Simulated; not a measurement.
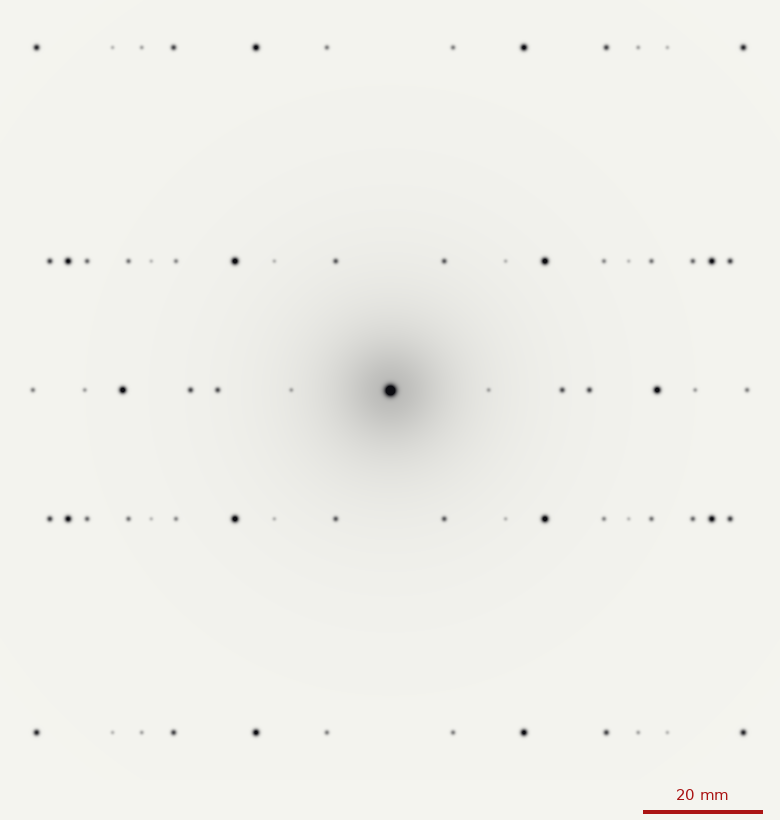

Simulated X-ray rotation photograph: Cu Kα radiation (λ = 1.5418 Å), cylindrical film of radius 57.3 mm unrolled, rotation axis vertical and normal to the beam, kinematic intensities without Lorentz or polarisation factors, the film spanning ±63° about the beam; spots down to d = 1.36 Å.

### What lattice repeat along the rotation axis do the layer lines give?

The first layer line lies 21.8 mm from the equator, so tan ν = 0.380, sin ν = 0.355 and the period is λ/sin ν = 4.34 Å. Further lines follow at 57.9 mm.

The crystal is Se, space group R-3 (No. 148), a = 10.632 Å, c = 4.339 Å (hexagonal axes). Structure: the end point of a relaxation with DFT, LDA (PW92), plane waves (420 eV) with PAW, scalar-relativistic.

### About which axis was it rotated?

About [001], whose length in the conventional cell is 4.339 Å.

Run time: the run behind this (6 atoms in its input) needed 12 s of wall time on 2 threads (processor not recorded). The program was a development build.
